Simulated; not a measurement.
GaP

The calculation's input:

```
crystal:
  lattice:
    - [-1.8972662909, -3.2861616113, 0.0]
    - [1.8972662909, -3.2861616113, 0.0]
    - [0.3162110485, -0.5476936019, 18.9014731021]
  atoms:
    - { symbol: Ga, position: [1.0, 0.9828952601, 0.1026284396] }
    - { symbol: Ga, position: [0.3333333333, 0.2606730378, 0.4359617729] }
    - { symbol: Ga, position: [0.6666666667, 0.5384508156, 0.7692951062] }
    - { symbol: Ga, position: [1.0, 0.9615547399, 0.2306715604] }
    - { symbol: Ga, position: [0.3333333333, 0.2393325177, 0.5640048938] }
    - { symbol: Ga, position: [0.6666666667, 0.5171102955, 0.8973382271] }
    - { symbol: P, position: [1.0, 0.8792191507, 0.7246850955] }
    - { symbol: P, position: [0.3333333333, 0.3236635952, 0.0580184288] }
    - { symbol: P, position: [0.6666666667, 0.601441373, 0.3913517622] }
    - { symbol: P, position: [1.0, 0.8985641826, 0.6086149045] }
    - { symbol: P, position: [0.3333333333, 0.1763419604, 0.9419482378] }
    - { symbol: P, position: [0.6666666667, 0.6207864048, 0.2752815712] }
basis:
  ecutwfc: 420
kpoints:
  mp_grid: { grid: [8, 8, 2] }
hamiltonian:
  xc: lda
  pseudopotentials: { kind: paw, paw: { folder: soft_1 } }
scf:
  occupations: { method: gaussian, width: 0.05 }
output:
  forces: true
  stress: true
  eigenvalues: true
  write_density: true
  write_potential: true
  elf: true
  volumetric_format: npy
```

Run with:

```sh
dft run input.yaml --threads 2 --pin off --max-ram 4096MiB --backend cpu --events-out ev --progress --plain --runs-dir out
```

Below, planes, directions and counts refer to the conventional cell (a = 3.79 Å, b = 3.79 Å, c = 18.91 Å, α = 89.04°, β = 88.08°, γ = 60.00°).

Space group P-1; a point of a scan over the structure, not its minimum; a cell that goes back to a database of computed crystals (as listed there, or changed since), not necessarily the ambient phase; not relaxed (largest force 1.0 eV/Å); PAW files of the earlier set (soft_1).

The calculation used DFT LDA, scalar-relativistic, plane waves, PAW.

What can the converged valence pseudo-density and electron localisation function tell about the bonding?

P–P (2.19 Å): the density is about 0.77 e/Å³ at the midpoint; the ELF peaks at about 0.90 between the atoms, as expected for a covalent bond.
Ga–P (2.35 Å): ρ is about 0.56 e/Å³ halfway; the ELF peaks at about 0.90 in the valence shell of P, 0.8 Å from its nucleus, and is about 0.75 at the midpoint.
Ga–Ga (2.42 Å): ρ at the midpoint is about 0.45 e/Å³; the ELF peaks at about 0.65 between the atoms.
P–P (2.28 Å): ρ at the midpoint is about 0.65 e/Å³; the ELF peaks at about 0.85 between the atoms: localised, covalent bonding.

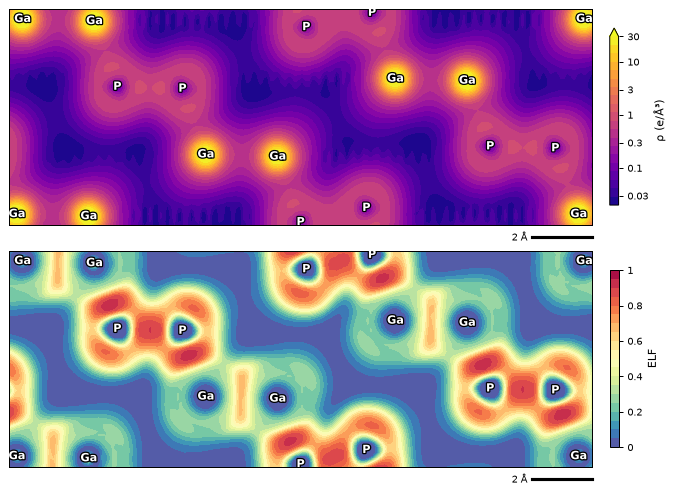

Computed valence pseudo-density and electron localisation function on the (11̄0) plane of the conventional cell, in this order. 

The density is the valence pseudo-density of a PAW calculation; it isn't the true density close to the nuclei.

Run time: the LDA single point behind this (12 atoms in its input) needed 20 s of wall time on 2 threads of Intel Xeon 6975P-C (Granite Rapids), with a peak memory of 1 GiB. The host was shared, and the program was a development build.
